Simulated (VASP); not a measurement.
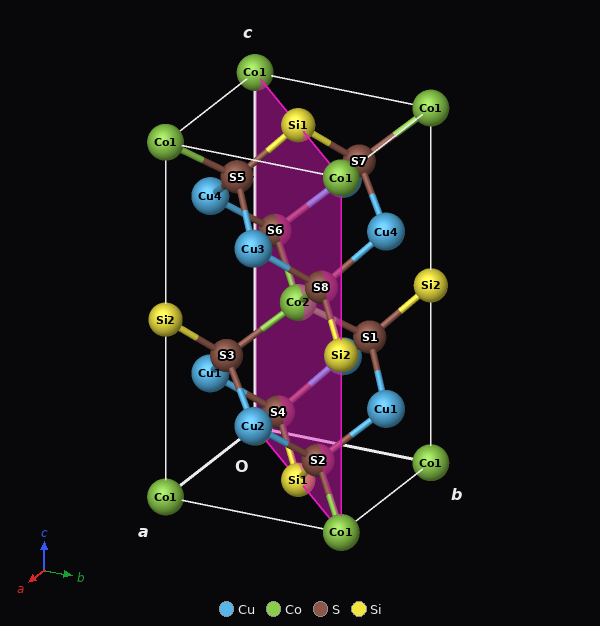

The shaded plane is a symmetry element of the crystal. Crystal: CoCu₂SiS₄, an entry of the Crystallography Open Database, as set up for an electronic-structure calculation. Geometry calculated from the standardised cell; symmetry tolerance 0.002 Å.

a = 5.264 Å, b = 5.264 Å, c = 10.316 Å, α = 90.00°, β = 90.00°, γ = 90.00°.

```json
{"atom": "Cu1", "x": "0.5000", "y": "0.0000", "z": "0.2500"}
{"atom": "Cu2", "x": "0.0000", "y": "0.5000", "z": "0.2500"}
{"atom": "Co1", "x": "0.0000", "y": "0.0000", "z": "0.0000"}
{"atom": "S1", "x": "0.2302", "y": "0.7698", "z": "0.3767"}
{"atom": "S2", "x": "0.7302", "y": "0.7302", "z": "0.1233"}
{"atom": "S3", "x": "0.7698", "y": "0.2302", "z": "0.3767"}
{"atom": "S4", "x": "0.2698", "y": "0.2698", "z": "0.1233"}
{"atom": "Si1", "x": "0.5000", "y": "0.5000", "z": "0.0000"}
{"atom": "Cu3", "x": "0.0000", "y": "0.5000", "z": "0.7500"}
{"atom": "Cu4", "x": "0.5000", "y": "0.0000", "z": "0.7500"}
{"atom": "Co2", "x": "0.5000", "y": "0.5000", "z": "0.5000"}
{"atom": "S5", "x": "0.7302", "y": "0.2698", "z": "0.8767"}
{"atom": "S6", "x": "0.2302", "y": "0.2302", "z": "0.6233"}
{"atom": "S7", "x": "0.2698", "y": "0.7302", "z": "0.8767"}
{"atom": "S8", "x": "0.7698", "y": "0.7698", "z": "0.6233"}
{"atom": "Si2", "x": "0.0000", "y": "0.0000", "z": "0.5000"}
```

Is it a mirror or a glide plane, and what is the operation?

It is a mirror plane, parallel to (1 −1 0), through (1/2, 1/2, 1/2): x, y, z → y, x, z.

Onto which atom does it carry each atom (up to whole multiples of a, b and c)?

Cu1 → Cu2, Cu2 → Cu1, Co1 → Co1, S1 → S3, S2 → S2, S3 → S1, S4 → S4, Si1 → Si1, Cu3 → Cu4, Cu4 → Cu3, Co2 → Co2, S5 → S7, S6 → S6, S7 → S5, S8 → S8, Si2 → Si2.

What is the crystal's space group?

I-42m (No. 121).

The PBE single point behind this (8 atoms in its input) took 13 min on one MPI rank of Intel Xeon 6975P-C (Granite Rapids). Command: `mpirun -np 1 vasp_std > vasp.out`. The host was shared, so the time is rough.
